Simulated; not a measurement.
# Two runs on GaN

System: GaN (P6₃mc, 4 atoms in the cell).
Method of run A: DFT, r2SCAN, plane waves, PAW, no spin polarisation.

The structure derives from a Materials Project entry. Text and figures count atoms from 1; the logs count them from 0 in places.

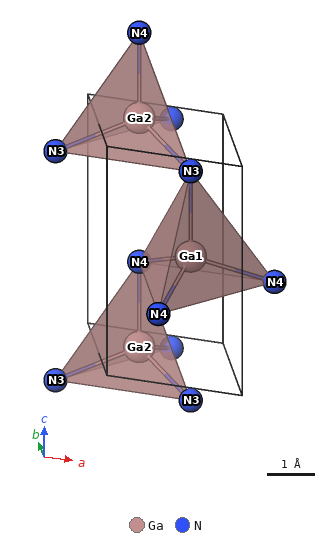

**Figure 1.** The input geometry (polyhedral view of the cell of the calculation, seen at an oblique angle; polyhedra are completed across the faces of the cell; atoms are numbered from 1 in the order of the input).

## Input file, run A
```yaml
crystal:
  lattice:
    - [3.1194349692, 0.0, 0.0]
    - [-1.5597174846, 2.7015099288, 0.0]
    - [0.0, 0.0, 5.2332845173]
  atoms:
    - { symbol: Ga, position: [0.6666666667, 0.3333333333, 0.5016746301] }
    - { symbol: Ga, position: [0.3333333333, 0.6666666667, 1.0016746301] }
    - { symbol: "N", position: [0.6666666667, 0.3333333333, 0.8733253699] }
    - { symbol: "N", position: [0.3333333333, 0.6666666667, 0.3733253699] }
basis:
  ecutwfc: 500
kpoints:
  mp_grid: { grid: [12, 12, 6], shift: [0.5, 0.5, 0.5] }
hamiltonian:
  xc: r2scan
scf:
  occupations: { method: gaussian, width: 0.02 }
output:
  forces: true
  eigenvalues: true
  stress: true
```

Command:
```bash
dft run input.yaml --threads 1 --pin off --max-ram 2560MiB --backend cpu --events-out ev --progress --plain --runs-dir out
```

Hardware: 1 thread of AMD EPYC (Zen 3), 64 GiB of memory available, shared host.

## Output, shortened to warnings, some set-up lines, iterations and results (run A)
```
Warning: crystal.symmetry: narrowed to the stabiliser of the k-point mesh — unitary ops 12 → 4; excluded 8 operations that carry a point of the 12×12×6 mesh (shift [0.5, 0.5, 0.5]) off the mesh (the run samples exactly the mesh kpoints.mp_grid names, as under crystal.symmetry.detect: false, and its converged state has the mesh's symmetry, not the crystal's; ε∞, the Born charges and the force …
Basis set: ecut = 500 eV, 1123 PW (Γ), exchange–correlation on 96×96×160 points (64 copies of the dense FFT grid, shifted against one another)
Symmetry: 4 space group operations
k-points: 126 of 864 (time reversal used)
Initial density: superposition of atomic densities (neutral atoms: chi_scale 0, normalization atom), corrected by the library's trained network
[...]
SCF iter   1: F=—  HF=-8352.652283 eV  |F-HF|=—  |Δ(HF+E_count)|=         —  Δρ=1.26e-2  dr2=2.69e-2  dr2_τ=2.11e-1  ethr=1.77e-3  ⟨swp⟩=5.6  Hψ=11880  notcnv=0
SCF iter   2: F=—  HF=-8352.721662 eV  |F-HF|=—  |Δ(HF+E_count)|=   6.94e-2  Δρ=5.97e-3  dr2=9.65e-3  dr2_τ=3.34e-4  ethr=7.46e-5  ⟨swp⟩=3.0  Hψ=6951  notcnv=0
SCF iter   3: F=—  HF=-8352.721061 eV  |F-HF|=—  |Δ(HF+E_count)|=   6.01e-4  Δρ=3.78e-3  dr2=2.74e-3  dr2_τ=8.70e-5  ethr=2.68e-5  ⟨swp⟩=3.0  Hψ=5316  notcnv=0
SCF iter   4: F=—  HF=-8352.721086 eV  |F-HF|=—  |Δ(HF+E_count)|=   2.58e-5  Δρ=7.32e-4  dr2=1.53e-4  dr2_τ=1.05e-5  ethr=7.60e-6  ⟨swp⟩=2.0  Hψ=3272  notcnv=0
SCF iter   5: F=—  HF=-8352.721078 eV  |F-HF|=—  |Δ(HF+E_count)|=   8.19e-6  Δρ=1.59e-4  dr2=6.40e-6  dr2_τ=9.09e-7  ethr=4.25e-7  ⟨swp⟩=2.0  Hψ=5007  notcnv=0
SCF iter   6: F=—  HF=-8352.721081 eV  |F-HF|=—  |Δ(HF+E_count)|=   2.40e-6  Δρ=6.99e-5  dr2=2.27e-6  dr2_τ=1.10e-7  ethr=1.78e-8  ⟨swp⟩=3.0  Hψ=5040  notcnv=0
SCF iter   7: F=-8352.721080 eV  HF=-8352.721080 eV  |F-HF|=2.75e-8  |Δ(HF+E_count)|=   3.05e-7  Δρ=1.43e-5  dr2=8.52e-8  dr2_τ=5.95e-10  ethr=2.78e-10  ⟨swp⟩=3.0  Hψ=11329  …
SCF 1 converged in 7 iterations: F = -8352.721080 eV  dr2 = 8.52e-8
SCF converged after 7 iterations
Free energy (F): -8352.721080 eV
Harris-Foulkes:  -8352.721080 eV  (|F-HF|=2.75e-8)
Internal energy: -8352.721080 eV  (E = F + TS)
E sigma→0 (E₀):  -8352.721080 eV
Fermi energy:    11.400572 eV
--- Per-component energies (eV) ---
  E_band       = -14.483705
  E_kinetic    = 497.010758
  E_local      = -3853.706327  (includes V_loc(G=0)·N_el)
  E_nonlocal   = 953.099123
  E_hartree    = 1783.101357
  E_xc         = -244.571269
  E_vxc        = -288.679472  (∫ρ·V_xc dr)
  E_paw        = -4274.456645  (= ΣΔE_a)
  E_vpaw       = -904.135978  (= ΣTr[D̂ρ^β])
  E_aug_tail   = -0.000045  (compensation charges beyond the density's cutoff)
  E_vtau       = 15.733981  (kinetic-family band-sum trace: ∫τ·v_τ [+ j·A + Jᵃ·Aᵃ] dr)
  E_ewald      = -3211.832763
  E_core_change = -1.365269  (= ΣΔE_core)
  E_smearing   = -0.000000  (= −TS)
  E_closure    = -0.000000  (closes the sum)
  Σ components = -8352.721080   (vs F -8352.721080, Δ=0.00e0)
--- Forces (eV/Å), atoms counted from 1 ---
  atom   1  Ga     0.00000475    -0.00000274    -0.00009788
  atom   2  Ga    -0.00000475     0.00000274    -0.00009788
  atom   3  N      0.00000650    -0.00000375     0.00005141
  atom   4  N     -0.00000650     0.00000375     0.00005141
  max |Σ_I F_I| component: 9.29e-5 eV/Å
--- Stress (GPa, compression-positive) ---
        9.699130       0.000029       0.000000
        0.000029       9.699163       0.000000
        0.000000       0.000000       0.000880
  P = ⅓ Tr σ = 6.4664 GPa (64.664 kbar)
```

For run B the input was changed thus:
```diff
-  mp_grid: { grid: [12, 12, 6], shift: [0.5, 0.5, 0.5] }
+  mp_grid: { grid: [12, 12, 6] }
+  band_path: { path: [VBM, CBM], npoints: 2 }
+checkpoint:
+  read: start.run
+  write: ck
+  compress: false
+  write_wavefunctions: false
+  write_every: 100000
```

What does this change do to the results?

The free energy of run B is 0.01 meV per atom higher, which measures how much it depends on this numerical setting. The gap on the mesh goes from 2.81 to 2.42 eV. The irreducible k-points go from 126 to 76.

## Output, shortened to warnings, some set-up lines, iterations and results (run B)
```
Basis set: ecut = 500 eV, 1123 PW (Γ), exchange–correlation on 96×96×160 points (64 copies of the dense FFT grid, shifted against one another)
Symmetry: 12 space group operations
k-points: 76 of 864 (time reversal used)
Initial density: read from a saved state, or passed on in memory by an earlier SCF of this step, an earlier step, the calling program or the single point that the run made first
[...]
SCF iter   1: F=—  HF=-8352.721047 eV  |F-HF|=—  |Δ(HF+E_count)|=         —  Δρ=1.24e-7  dr2=2.60e-12  dr2_τ=1.74e-13  ethr=1.69e-8  ⟨swp⟩=3.0  Hψ=12040  notcnv=0
SCF iter   2: F=-8352.721047 eV  HF=-8352.721047 eV  |F-HF|=1.82e-12  |Δ(HF+E_count)|=   2.26e-9  Δρ=7.74e-8  dr2=1.13e-12  dr2_τ=1.27e-13  ethr=1.00e-12  ⟨swp⟩=5.0  Hψ=5835  …
SCF 1 converged in 2 iterations: F = -8352.721047 eV  dr2 = 1.13e-12
NSCF: frozen V_eff on 28 k-points
NSCF: frozen V_eff on 28 k-points
NSCF: frozen V_eff on 20 k-points
NSCF: frozen V_eff on 3 k-points
NSCF: frozen V_eff on 3 k-points
NSCF: frozen V_eff on 3 k-points
NSCF: frozen V_eff on 3 k-points
NSCF: frozen V_eff on 3 k-points
NSCF: frozen V_eff on 3 k-points
SCF converged after 2 iterations
Free energy (F): -8352.721047 eV
Harris-Foulkes:  -8352.721047 eV  (|F-HF|=1.82e-12)
Internal energy: -8352.721047 eV  (E = F + TS)
E sigma→0 (E₀):  -8352.721047 eV
Fermi energy:    11.244926 eV
--- Per-component energies (eV) ---
  E_band       = -14.481054
  E_kinetic    = 497.008825
  E_local      = -3853.703763  (includes V_loc(G=0)·N_el)
  E_nonlocal   = 953.098039
  E_hartree    = 1783.100902
  E_xc         = -244.570848
  E_vxc        = -288.678795  (∫ρ·V_xc dr)
  E_paw        = -4274.456126  (= ΣΔE_a)
  E_vpaw       = -904.140954  (= ΣTr[D̂ρ^β])
  E_aug_tail   = -0.000045  (compensation charges beyond the density's cutoff)
  E_vtau       = 15.733902  (kinetic-family band-sum trace: ∫τ·v_τ [+ j·A + Jᵃ·Aᵃ] dr)
  E_ewald      = -3211.832763
  E_core_change = -1.365269  (= ΣΔE_core)
  E_smearing   = -0.000000  (= −TS)
  E_closure    = 0.000000  (closes the sum)
  Σ components = -8352.721047   (vs F -8352.721047, Δ=0.00e0)
--- Forces (eV/Å), atoms counted from 1 ---
  atom   1  Ga     0.00000000     0.00000000    -0.00002224
  atom   2  Ga     0.00000000    -0.00000000    -0.00002224
  atom   3  N      0.00000000     0.00000000     0.00001066
  atom   4  N      0.00000000    -0.00000000     0.00001066
  max |Σ_I F_I| component: 2.32e-5 eV/Å
--- Stress (GPa, compression-positive) ---
        9.699128      -0.000000       0.000000
        0.000000       9.699128       0.000000
        0.000000       0.000000      -0.000692
  P = ⅓ Tr σ = 6.4659 GPa (64.659 kbar)
```

## The two runs side by side

| quantity | run A | run B |
| --- | --- | --- |
| outcome | converged | converged |
| free energy per atom (eV) | −2088.1803 | −2088.1803 |
| gap on the mesh (eV) | 2.81 | 2.42 |
| pressure (GPa) | 6.47 | 6.47 |
| largest force (eV/Å) | 0.000 | 0.000 |
| irreducible k-points | 126 | 76 |
| plane waves at Γ | 1123 | 1123 |
| wall time (shared host) | 17 s | 13 s |

For run A: Warnings: the k-point mesh lowers the symmetry that the run can use.
